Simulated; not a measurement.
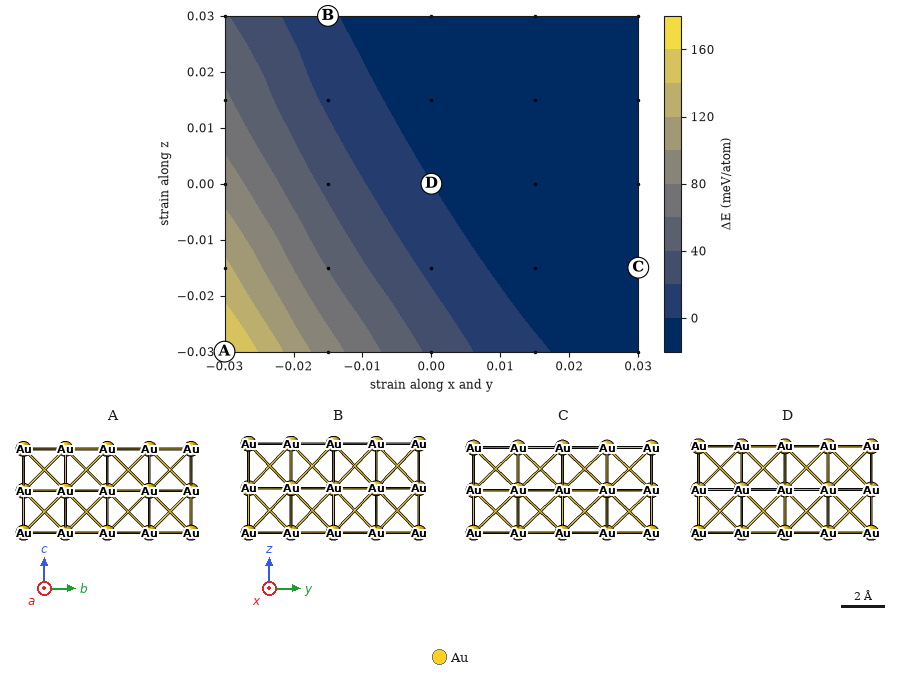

Solid Au (Fm-3m): the cell is strained equally along x and y and separately along z, with the atoms kept at their fractional coordinates. x, y and z are the Cartesian axes of the input. The map is interpolated between the computed points (dots). The lettered frames are marked on it. A ball-and-stick model of the conventional cell (4 times the calculation's cell), repeated 2 × 2 × 1 with one cell outlined, seen along the a axis. Lengths and directions refer to the drawn axes.

Computed with an electronic-structure code, DFT PBE, scalar-relativistic, plane waves, PAW. (plane-wave cutoff 420 eV; k-point mesh 20 × 20 × 20; occupations gaussian; smearing width 0.15 eV; no spin polarisation). Energies (free energies at the smearing named) are counted from the cell as listed in its source, which wasn't relaxed.

Question: Where is the lowest point of the map, and what else does it tell?

Answer: In pairs of (strain along x and y; strain along z): the lowest computed point lies at (0.015, 0.015) (−19.9 meV/atom), the highest at (−0.030, −0.030) (165.3 meV/atom). The valley is tilted: raising the in-plane strain is made harder by raising the strain along z. Over the ranges scanned the energy rises more along the first axis, the in-plane strain. The pressure runs from −5.0 GPa at (0.030, 0.030) to 29.5 GPa at (−0.030, −0.030). The frames lie at A (−0.030, −0.030): 165.3 meV/atom, B (−0.015, 0.030): 3.2 meV/atom, C (0.030, −0.015): −18.0 meV/atom, D (0.000, 0.000): 0.0 meV/atom.

Run times: 25 of the runs behind this (PBE single point) took 3 to 12 s of wall time each (median 7.6 s), on one thread of Arm Neoverse V1. Launch command: `dft run input.yaml --threads 1 --pin off --max-ram 2560MiB --backend cpu --events-out ev --progress --plain --runs-dir out`. The hosts were shared, and the program was a development build.
